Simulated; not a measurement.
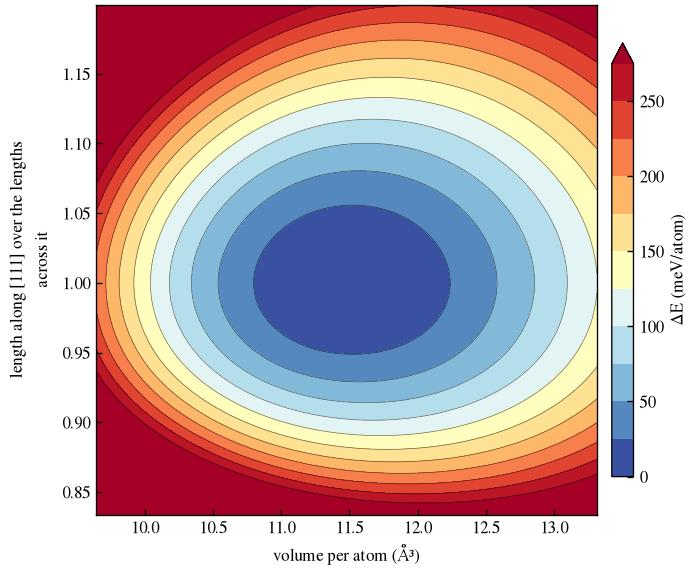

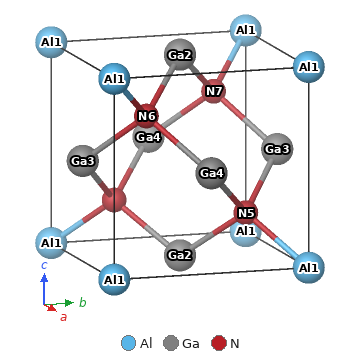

Energy landscape of AlGa₃N₄ (P-43m, No. 215; 8 atoms in the cell). 
- The energy is mapped over volume and the cell's shape.
- The first coordinate is: volume per atom; the second: length along [111] over the lengths across it, relative to the cubic cell.
- Nothing is relaxed (fractional coordinates fixed).
- Grid: 7 × 7 points.
- Points are written as (first, second).
- All energies are given in meV/atom relative to the lowest grid point.
- The calculation used DFT PBE, scalar-relativistic, plane waves, PAW. Settings: cutoff 520 eV, k-mesh 8×8×8, gaussian smearing 0.05 eV, no spin polarisation.

In the figure: filled contours, one colour for all values above the top of the scale. Between grid points the surface is interpolated. The second picture is the structure at the lowest point

**Where are the wells?**

The lowest grid point is at (11.48 Å³, 1.000). No other kind of well shows on this grid. The highest grid point, (9.64 Å³, 0.834), lies 684 meV/atom above the lowest. Round the minimum the two coordinates are nearly uncoupled.

The values on the grid:

```
second ↓, first →  9.64  10.25  10.87  11.48  12.09  12.70  13.31
            1.200   590    417    314    263    252    271    313
            1.129   391    240    155    121    125    157    211
            1.062   265    127     55     31     44     85    147
            1.000   221     88     20      0     16     60    125
            0.941   268    131     58     34     47     87    149
            0.886   419    264    177    140    142    172    225
            0.834   684    501    387    328    310    322    359
```

Each point was launched as `dft run input.yaml --threads 2 --pin off --max-ram 4096MiB --backend cpu --events-out ev --progress --plain --runs-dir out`. Time for the 49 points that were run: 26 min on 2 threads of Arm Neoverse N1, on a shared host.

PAW datasets: the set soft_1.
